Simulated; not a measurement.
# TaS2: varying the input

Aim: change settings of a sound input for TaS2 at random, sound and unsound, see how each run ends, and step back from each failure until it runs.

Method: DFT PBE, scalar-relativistic, plane waves, PAW for the reference; the trials change it, as their inputs show.

7 further runs of the same task are left out: 2 that didn't finish, 5 set aside as unsound or not needed.

## 1. The starting structure

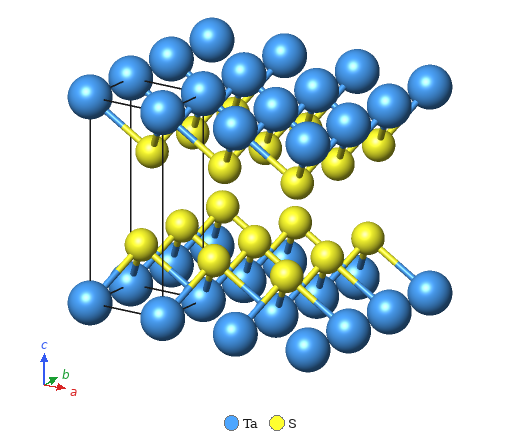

The starting structure, seen slightly off an axis (tantalum blue, sulfur yellow). 3×3×1 cells are drawn. Atoms on the faces are drawn again on the opposite ones.

As a file:

```cif
data_structure
_symmetry_space_group_name_H-M 'P 1'
_symmetry_Int_Tables_number 1
_cell_length_a 3.3829
_cell_length_b 3.3829
_cell_length_c 6.1680
_cell_angle_alpha 90.000
_cell_angle_beta 90.000
_cell_angle_gamma 120.000
_cell_volume 61.13
loop_
_atom_site_label
_atom_site_type_symbol
_atom_site_fract_x
_atom_site_fract_y
_atom_site_fract_z
_atom_site_occupancy
Ta1 Ta 0.00000 0.00000 0.00000 1
S1 S 0.66667 0.33333 0.75428 1
S2 S 0.33333 0.66667 0.24572 1
```

The structure comes from the Materials Project (structure only); it is used as listed.

## 2. The reference input

Contents of input.yaml:

```yaml
crystal:
  lattice:
    - [3.3828573416, 0.0, 0.0]
    - [-1.6914286708, 2.9296403952, 0.0]
    - [0.0, 0.0, 6.16797857]
  atoms:
    - { symbol: Ta, position: [0.0, 0.0, 0.0] }
    - { symbol: S, position: [0.66666667, 0.33333333, 0.75428212] }
    - { symbol: S, position: [0.33333333, 0.66666667, 0.24571788] }
basis:
  ecutwfc: 420
kpoints:
  mp_grid: { grid: [6, 6, 4] }
hamiltonian:
  xc: pbe
scf:
  occupations: { method: gaussian, width: 0.1 }
output:
  forces: true
  stress: true
  eigenvalues: true
```

It was run beforehand and gave: -3913.1523 eV/atom at zero smearing, pressure 1.44 GPa, largest force 0.140 eV/Å, no gap on the mesh, in 6 SCF cycles and 2.7 s.

The inputs are trials, many of them unsound on purpose. Their numbers show the effect of the settings and aren't properties of the material. Energies are extrapolated to zero smearing. Many trials also carry a cap on SCF cycles, which stays when other changes are undone.

## 3. Trial 1

Contents of input.yaml:

```yaml
crystal:
  lattice:
    - [3.3828573416, 0.0, 0.0]
    - [-1.6914286708, 2.9296403952, 0.0]
    - [0.0, 0.0, 6.16797857]
  atoms:
    - { symbol: Ta, position: [0.0, 0.0, 0.0], spin: 3.0 }
    - { symbol: S, position: [0.6666666667, 0.3333333333, 0.75428212] }
    - { symbol: S, position: [0.3333333333, 0.6666666667, 0.24571788] }
total_charge: 2
basis:
  ecutwfc: "20 Ha"
kpoints:
  mp_grid: { grid: [3, 3, 2] }
hamiltonian:
  xc: lda
scf:
  occupations: { method: gaussian, width: 0.1 }
  lower_state_search: "off"
  n_extra_bands: 1
  mixing: { algorithm: anderson }
  convergence: { dr2_threshold: "1e-9 eV" }
  max_iter: 84
output:
  forces: true
  stress: true
  eigenvalues: true
  populations: true
magnetization:
  spin_polarized: true
```

Run with:

```console
$ dft run input.yaml --threads 1 --pin off --max-ram 1331MiB --backend cpu --events-out ev --progress --plain --runs-dir out
```

Log, cut to the lines that bear on the results:

```text
Warning: the band count 13 (scf.n_extra_bands) hosts the net moment |M| = 3.0000 μB (N_el = 23) but caps the reachable moment at 2·n_bands − N_el = 3.0000 μB, below the 17 bands that the automatic rule leaves for it — a moment growing past the seed, or the majority channel's smearing [...]
Warning: output.stress: scf.convergence.dr2_threshold = 1e-9 eV is looser than the 3e-10 eV advised for a printed stress (1e-10 eV for each atom of the cell: 3). What an SCF threshold leaves in a stress goes as its square root, and in the free energy as the threshold itself, and one [...]
Warning: RAYON_NUM_THREADS=1 ignored (pool sized by the plan → 1); use --threads N
scf.n_extra_bands = 1 over 12 filled bands (N_el = 23.0): the run solves 13 bands
[...]
Pseudopotentials: kind: paw
Pseudopotential: Ta, paw, valence charge 13, recommended cutoff 420 eV (normal), Ta.paw
Pseudopotential: S, paw, valence charge 6, recommended cutoff 420 eV (normal), S.paw
Functional definition: SPW92
[...]
Crystal: 3 atoms, lattice volume = 61.128 Å³
Basis set: ecut = 544.22772491976 eV, 1763 PW (Γ)
Bands: 13, of which v1, the nominal top of the filled ones, is band 12 counted from 1 (11 counted from 0)
Symmetry: 12 space group operations
Space group: P-3m1 (ITA 164), of the structure as read, at distance tolerance 3.9e-5 Å
Magnetic group: BNS 164.85 (UNI 1315), of the structure as read, at distance tolerance 3.9e-5 Å
k-points: 6 of 18
[...]
Starting moments: Σ|m| = 3 μB on 1 of 3 sites
[...]
SCF iter   1: F=—  HF=-11456.148059 eV  |F-HF|=—  |Δ(HF+E_count)|=         —  Δρ=1.42e-1 (↑9.61e-2 ↓1.42e-1)  dr2=1.19e2  dr2_m=5.44e-1  M=0.993 μB ∫|m|=1.024 μB  β_m=0.30  ethr=3.10e-3  ⟨swp⟩=5.2  Hψ=906  notcnv=0
[...]
SCF iter  20: F=-11440.887000 eV  HF=-11440.887000 eV  |F-HF|=6.00e-11  |Δ(HF+E_count)|=  9.02e-10  Δρ=4.12e-7 (↑3.95e-7 ↓4.12e-7)  dr2=2.40e-10  dr2_m=1.19e-11  M=0.383 μB ∫|m|=0.388 μB  ethr=4.35e-12  ⟨swp⟩=4.4  Hψ=583  notcnv=0
[...]
this state was not tested for a lower state beside it, because the mixer in use, unlike msr1, does not test its closes by its own steps (another_mixer; see scf.mixing.algorithm and scf.lower_state_search)
SCF converged after 20 iterations
Magnetization: 0.3827 μB (11.6913 up, 11.3087 down)
Absolute magnetization: 0.3875 μB (∫|ρ↑−ρ↓|, with the PAW one-centre terms)
Spin contamination: 0.0002 ħ² per cell (⟨S²⟩ above its minimum at these occupations)
Per-site moments (μB) at R_I (Å): [(0.024400514058127615, 1.0197651827762022), (0.11996106501676497, 1.0197651827762022), (0.11996106501676494, 1.0197651827762022)]
Free energy (F): -11440.887000 eV
[...]
E sigma→0 (E₀):  -11440.876333 eV
Entropy (-TS):   -0.021333 eV (-7.111 meV/atom)
Fermi energy:    6.966969 eV
[...]
--- Forces (eV/Å), atoms counted from 1 ---
  atom   1  Ta     0.00000000     0.00000000     0.00000000
  atom   2  S     -0.00000000     0.00000000    -0.84742774
  atom   3  S     -0.00000000     0.00000000     0.84742774
[...]
--- Stress (GPa, compression-positive) ---
        5.255475       0.000000       0.000000
        0.000000       5.255475       0.000000
        0.000000       0.000000      -0.359480
  P = ⅓ Tr σ = 3.3838 GPa (33.838 kbar)
--- Band table (eV; the first three rows and the last of 12) ---
  k-point 0 ↑: bands = ["-60.7946", "-27.2270", "-27.0768", "-27.0768", "-5.7672", "-4.0589", "2.7192", "4.8270", "4.8270", "7.6071", "8.1446", "8.1446", "8.6646"]
[...]
--- Löwdin populations: 3 sites ---
  site symbol       q [e]    m [muB]
     0     Ta     11.7688     0.0377
     1      S      5.5293     0.1680
     2      S      5.5293     0.1680
  spilling = 0.007503 (of n_electrons = 23.000000)
```

It took 4.7 s on 1 thread of an x86-64 CPU, shared host; peak memory 0.32 GiB.

The run converges in 20 SCF iterations on 6 irreducible k-points: pressure 3.38 GPa (with the neutralising background of the charged cell), largest force 0.847 eV/Å, no gap on the mesh, cell moment 0.38 μB. It warns that the state wasn't tested for a lower one; that the typed SCF threshold is loose for the stress.

## 4. Trial 2

input.yaml, as its differences from that of step 2:

```diff
@@ -7,4 +7,5 @@
     - { symbol: Ta, position: [0.0, 0.0, 0.0] }
-    - { symbol: S, position: [0.66666667, 0.33333333, 0.75428212] }
-    - { symbol: S, position: [0.33333333, 0.66666667, 0.24571788] }
+    - { symbol: S, position: [0.6666666667, 0.3333333333, 0.75428212] }
+    - { symbol: S, position: [0.3333333333, 0.6666666667, 0.24571788] }
+total_charge: -0.1
 basis:
```

Run with:

```console
$ dft run input.yaml --threads 1 --pin off --max-ram 1331MiB --backend cpu --events-out ev --progress --plain --runs-dir out
```

Log, cut to the lines that bear on the results:

```text
Warning: RAYON_NUM_THREADS=1 ignored (pool sized by the plan → 1); use --threads N
[...]
Pseudopotentials: kind: paw
Pseudopotential: Ta, paw, valence charge 13, recommended cutoff 420 eV (normal), Ta.paw
Pseudopotential: S, paw, valence charge 6, recommended cutoff 420 eV (normal), S.paw
Functional definition: PBE
[...]
Crystal: 3 atoms, lattice volume = 61.128 Å³
Basis set: ecut = 420 eV, 1185 PW (Γ), exchange–correlation on 48×48×90 points (8 copies of the dense FFT grid, shifted against one another)
Bands: 17, of which v1, the nominal top of the filled ones, is band 13 counted from 1 (12 counted from 0)
Symmetry: 12 space group operations
Space group: P-3m1 (ITA 164), of the structure as read, at distance tolerance 3.9e-5 Å
k-points: 24 of 144
[...]
SCF iter   1: F=—  HF=-11738.510020 eV  |F-HF|=—  |Δ(HF+E_count)|=         —  Δρ=6.62e-3  dr2=9.26e-2  ethr=1.77e-3  ⟨swp⟩=5.3  Hψ=2247  notcnv=0
[...]
SCF iter   7: F=-11738.492501 eV  HF=-11738.492501 eV  |F-HF|=6.71e-10  |Δ(HF+E_count)|=   2.65e-8  Δρ=2.30e-6  dr2=2.65e-9  ethr=2.11e-10  ⟨swp⟩=2.9  Hψ=1435  notcnv=0
[...]
SCF converged after 7 iterations
Free energy (F): -11738.492501 eV
[...]
E sigma→0 (E₀):  -11738.485682 eV
Entropy (-TS):   -0.013637 eV (-4.546 meV/atom)
Fermi energy:    9.752558 eV
[...]
--- Forces (eV/Å), atoms counted from 1 ---
  atom   1  Ta     0.00000000    -0.00000000     0.00000000
  atom   2  S     -0.00000000     0.00000000    -0.16640893
  atom   3  S      0.00000000     0.00000000     0.16640893
[...]
--- Stress (GPa, compression-positive) ---
        0.667856      -0.000000       0.000000
        0.000000       0.667856       0.000000
        0.000000       0.000000       1.681294
  P = ⅓ Tr σ = 1.0057 GPa (10.057 kbar)
--- Band table (eV; the first three rows and the last of 24) ---
  k-point 0: bands = ["-59.1018", "-25.5578", "-25.5564", "-25.5564", "-5.1664", "-3.4228", "2.9882", "5.7255", "5.7255", "8.0369", "8.8600", "8.8600", "9.7905", "9.7905", "9.8418", "13.5370", "13.5370"]
[...]
```

Wall time 3.8 s (1 thread of an x86-64 CPU, shared host); peak memory 0.35 GiB.

The run converges in 7 SCF iterations on 24 irreducible k-points: pressure 1.01 GPa (with the neutralising background of the charged cell), largest force 0.166 eV/Å, no gap on the mesh.

## 5. Trial 3

Contents of input.yaml:

```yaml
crystal:
  lattice:
    - [3.3828573416, 0.0, 0.0]
    - [-1.6914286708, 2.9296403952, 0.0]
    - [0.0, 0.0, 6.16797857]
  atoms:
    - { symbol: Ta, position: [0.0, 0.0, 0.0] }
    - { symbol: S, position: [0.6666666667, 0.3333333333, 0.75428212] }
    - { symbol: S, position: [0.3333333333, 0.6666666667, 0.24571788] }
basis:
  ecutwfc: 500
kpoints:
  mp_grid: { kspacing: 0.54 }
hamiltonian:
  xc: r2scan
  dispersion: d4
scf:
  occupations: { method: gaussian, width: 0.1 }
  mixing: { algorithm: anderson }
  max_iter: 40
output:
  forces: true
  stress: true
  eigenvalues: true
```

Run with:

```console
$ dft run input.yaml --threads 1 --pin off --max-ram 1331MiB --backend cpu --events-out ev --progress --plain --runs-dir out
```

Log, cut to the lines that bear on the results:

```text
Warning: RAYON_NUM_THREADS=1 ignored (pool sized by the plan → 1); use --threads N
[...]
Pseudopotentials: kind: paw
Pseudopotential: Ta, paw, valence charge 13, recommended cutoff 500 eV (meta_gga), Ta.paw
Pseudopotential: S, paw, valence charge 6, recommended cutoff 500 eV (meta_gga), S.paw
Functional definition: r2SCAN
[...]
Crystal: 3 atoms, lattice volume = 61.128 Å³
Basis set: ecut = 500 eV, 1547 PW (Γ), exchange–correlation on 100×100×180 points (64 copies of the dense FFT grid, shifted against one another)
Bands: 17, of which v1, the nominal top of the filled ones, is band 13 counted from 1 (12 counted from 0)
Symmetry: 12 space group operations
Space group: P-3m1 (ITA 164), of the structure as read, at distance tolerance 3.9e-5 Å
k-points: 8 of 32
[...]
Stability not checked: this state was not tested for a lower state beside it, because the mixer in use, unlike msr1, does not test its closes by its own steps (another_mixer; see scf.mixing.algorithm and scf.lower_state_search)
Free energy (F): -11759.867952 eV
[...]
E sigma→0 (E₀):  -11759.861418 eV
Entropy (-TS):   -0.013068 eV (-4.356 meV/atom)
Fermi energy:    9.229290 eV
[...]
--- Forces (eV/Å), atoms counted from 1 ---
  atom   1  Ta     0.00000000     0.00000000     0.00000000
  atom   2  S      0.00000000    -0.00000000     0.09508403
  atom   3  S      0.00000000     0.00000000    -0.09508403
[...]
--- Stress (GPa, compression-positive) ---
       -0.472758       0.000000       0.000000
       -0.000000      -0.472758       0.000000
        0.000000       0.000000      -1.089227
  P = ⅓ Tr σ = -0.6782 GPa (-6.782 kbar)
--- Band table (eV; the first three rows and the last of 8) ---
  k-point 0: bands = ["-61.3683", "-27.1433", "-27.1391", "-27.1391", "-5.9830", "-4.1692", "2.6339", "5.3380", "5.3380", "7.7987", "8.6526", "8.6526", "9.6704", "9.6704", "9.8078", "13.5883", "13.5883"]
[...]
```

It took 4.6 s on 1 thread of an x86-64 CPU, shared host; peak memory 0.42 GiB.

The run converges in 7 SCF iterations on 8 irreducible k-points: pressure -0.68 GPa, largest force 0.095 eV/Å, no gap on the mesh.

(Part 1 of 2 ends here.)
